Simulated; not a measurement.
System: Ta₄N₅, space group I4/m (No. 87).

Structure:
```cif
data_structure
_symmetry_space_group_name_H-M 'P 1'
_symmetry_Int_Tables_number 1
_cell_length_a 5.3021
_cell_length_b 5.3021
_cell_length_c 5.3021
_cell_angle_alpha 99.304
_cell_angle_beta 99.304
_cell_angle_gamma 132.583
_cell_volume 100.48
loop_
_atom_site_label
_atom_site_type_symbol
_atom_site_fract_x
_atom_site_fract_y
_atom_site_fract_z
_atom_site_occupancy
Ta1 Ta 0.78294 0.60561 0.38854 1
Ta2 Ta 0.39439 0.78294 0.17733 1
Ta3 Ta 0.60561 0.21706 0.82267 1
Ta4 Ta 0.21706 0.39439 0.61146 1
N1 N 0.50000 0.50000 0.00000 1
N2 N 0.90830 0.30852 0.21682 1
N3 N 0.69148 0.90830 0.59978 1
N4 N 0.30852 0.09170 0.40022 1
N5 N 0.09170 0.69148 0.78318 1
```

One of the inputs:
```
crystal:
  lattice:
    - [-3.4362702628, 3.4362702628, 2.1374763015]
    - [3.4362702628, -3.4362702628, 2.1374763015]
    - [3.4362702628, 3.4362702628, -2.1374763015]
  atoms:
    - { symbol: Ta, position: [0.78282472, 0.60542174, 0.38824646] }
    - { symbol: Ta, position: [0.39457826, 0.78282472, 0.17740297] }
    - { symbol: Ta, position: [0.60542175, 0.21717528, 0.82259703] }
    - { symbol: Ta, position: [0.21717528, 0.39457825, 0.61175354] }
    - { symbol: "N", position: [0.5, 0.5, 0.0] }
    - { symbol: "N", position: [0.90846657, 0.30903948, 0.21750605] }
    - { symbol: "N", position: [0.69096052, 0.90846657, 0.59942709] }
    - { symbol: "N", position: [0.30903948, 0.09153343, 0.40057291] }
    - { symbol: "N", position: [0.09153343, 0.69096052, 0.78249395] }
basis:
  ecutwfc: 500
kpoints:
  mp_grid: { grid: [10, 10, 10] }
hamiltonian:
  xc: r2scan
scf:
  occupations: { method: gaussian, width: 0.1 }
output:
  forces: true
  stress: true
  eigenvalues: true
  write_density: true
  write_potential: true
  elf: true
  volumetric_format: npy
relax:
  adjacent_minimum: "off"
  f_tol: 0.005
  max_steps: 80
  cell: { stress_tol: 0.05 }
```

Run as:
```bash
dft run input.yaml --threads 2 --pin off --max-ram 5120MiB --backend cpu --events-out ev --progress --plain --runs-dir out
```

Calculation: third-order Birch-Murnaghan fit to density functional energies at scaled volumes of the given relaxed cell, shape and atoms relaxed at each volume (as far as symmetry leaves them free); energies count from the fitted minimum; plane waves with PAW datasets, Γ-centred k mesh. Level: r2SCAN, no spin polarisation.

wave cutoff 500 eV; k mesh 10×10×10; occupations Gaussian; smearing width 0.1 eV.

Predict the energy above the minimum and pressure against volume. The volume takes the values 9.825, 10.160, 10.495, 10.830, 11.165, 11.500, 11.835, 12.281 Å³/atom.

A third-order Birch–Murnaghan fit gives V0 = 11.17 Å³/atom, B0 = 309 GPa and B′ = 4.2. The energy above the minimum is 193.2 meV/atom at volume 9.825 Å³/atom and 91.0 meV/atom at 12.281 Å³/atom; the lowest computed point is at volume 11.165 Å³/atom (−0.1 meV/atom). The pressure falls from 51.50 GPa at volume 9.825 Å³/atom to −23.92 GPa at 12.281 Å³/atom, and changes sign near 11.16 Å³/atom. The solid is metallic at every point.

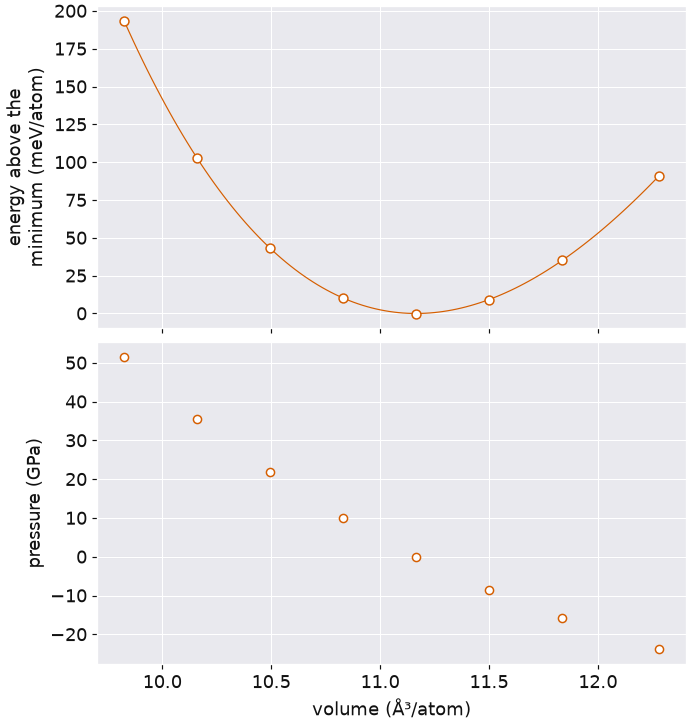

Limits of the calculation: no spin polarisation, a magnetic state may lie lower.

Wall-clock times with 9 atoms in the input, where recorded: r2SCAN fixed-volume relaxation (7 runs), 54 to 70 s each on 2 threads of AMD EPYC 9R45 (Zen 5); r2SCAN cell relaxation, 8.6 min on 2 threads of Intel Xeon at 2.5 GHz (Skylake/Cascade Lake). Each time covers all that its run computed. The hosts were shared, and the program was a development build.
